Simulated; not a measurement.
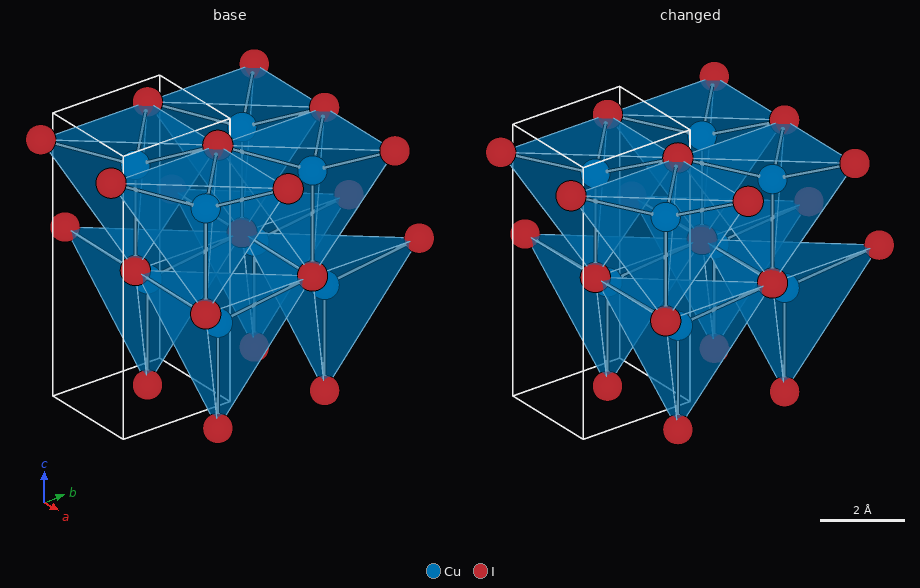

Left: solid CuI (set up in P6_3mc). Right: the same structure after one change, at the same scale. The picture is a polyhedral view of the cell of the calculation, repeated 2 × 2 × 1 with one cell outlined, seen slightly off an axis.

Computed with DFT PBE, scalar-relativistic, plane waves, PAW. (plane-wave cutoff 420 eV; k-point mesh 9 × 9 × 4; occupations gaussian; smearing width 0.02 eV; no spin polarisation)

Which change leads from the left to the right?

Strain along c alone, −4.0 %, is applied. The other axes are held and the atoms relaxed.

How do the computed properties respond?

Energy change: +10.7 meV per atom. Pressure: 0.0 GPa before, 1.8 GPa after. The principal stresses (compression positive) are 3.2 GPa along c and 1.1 GPa across it. The drawn cell changes as follows: a = b unchanged at 4.288 Å, c 7.057 → 6.775 Å (−4.0 %); the volume changes by −4.0 %. The largest moves relative to the cell, 0.032 Å, are those of Cu and I atoms. By element the largest moves are Cu 0.032 Å, I 0.032 Å. Near-neighbour distances before and after: Cu–I 2.633 → 2.589 to 2.601 Å. The space group stays P6_3mc (No. 186).

Wall time of the runs with 4 atoms in the input, where recorded: PBE single point, 14 s; PBE relaxation, 46 s. They ran on one thread of Intel Xeon Platinum 8488C (Sapphire Rapids). This isn't a like-for-like benchmark. The hosts were shared, so the times are rough. The program was a development build.
